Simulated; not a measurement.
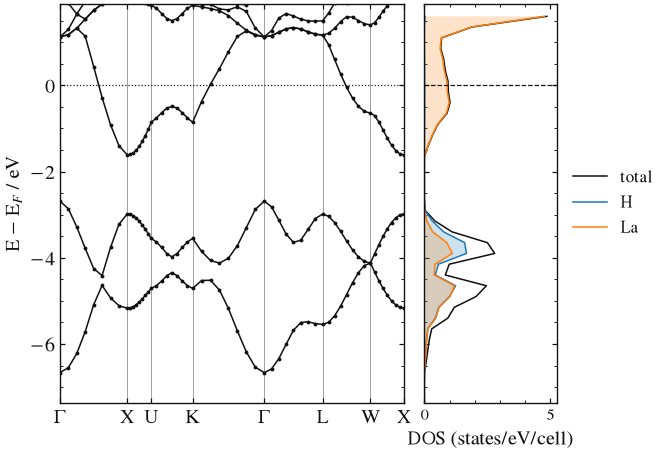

Band structure and density of states of LaH₂, space group Fm-3m, 3 atoms in the cell, a database entry, rescaled. Level of theory: DFT with r2SCAN, PAW plane waves, no spin polarisation, 10×10×10 k mesh, 500 eV cutoff, Fermi-Dirac smearing of 0.1 eV. Energies are counted from the Fermi level. The path runs straight from each named point to the next. The partial curves are projected on Löwdin-orthogonalised atomic shells.

A metal: 1 band crosses the Fermi level along this path. Bands cross the Fermi level on Γ–X, K–Γ and L–W, and not on X–U, U–K, Γ–L and W–X. At Γ the nearest levels lie 2.69 eV below and 1.12 eV above the Fermi level. The density of states at the Fermi level is about 0.94 per eV and cell (mean within 0.25 eV), or 0.31 per atom.

Time and hardware: the run behind this (3 atoms in its input) took 14 s of wall time on one thread (processor not recorded). The program was a development build.
